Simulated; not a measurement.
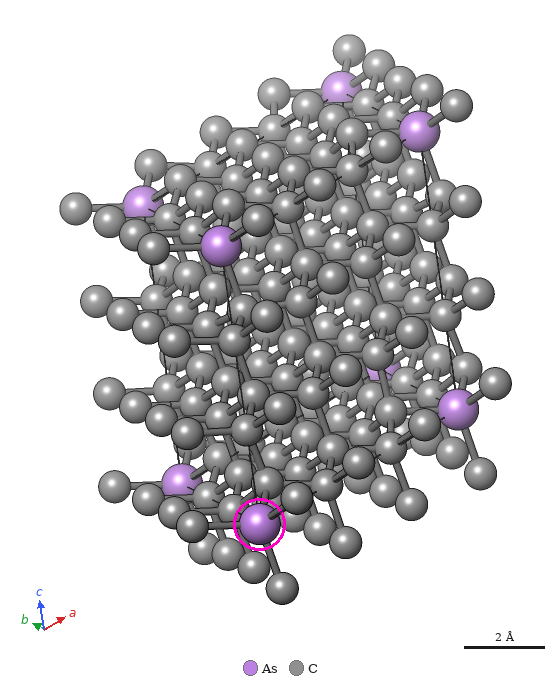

A ball-and-stick rendering, viewed slightly off an axis. The lines enclose the simulation cell; boundary atoms appear with their images. The bonded neighbours beyond the faces are included.

Lattice parameters: a = 7.566 Å, b = 7.566 Å, c = 7.566 Å, α = 60.00°, β = 60.00°, γ = 60.00°.

The bonds drawn are As–C up to 2.26 Å, C–C up to 1.76 Å (cut-off distances).

The composition is AsC53.

What kind of lattice is this?

Face-centred cubic.

What sits at the ringed site, and what is around it?

It is the only arsenic atom in the cell, bonded to four C in a tetrahedral arrangement at about 1.8 Å.

Describe the connectivity.

The bonds build a three-dimensional framework.

How many bonded neighbours has each element?

With the bonds drawn, the coordination numbers are C 4.

Provenance: a measured structure from the Crystallography Open Database, repeated into a supercell with a point defect put in. The atoms were relaxed in a fixed cell with DFT, PBE, plane-wave PAW, scalar-relativistic.

At this level of theory the cell isn't at rest (compressed, at 20 GPa), so its distances can differ from those at equilibrium, the more so the softer the solid.

The run behind this (54 atoms in its input) needed 1.9 min of wall time on one thread of Arm Neoverse V1. Command: `dft run input.yaml --threads 1 --pin off --max-ram 3072MiB --backend cpu --events-out ev --progress --plain --runs-dir out`. The host was shared, so the time is rough. The program was a development build.
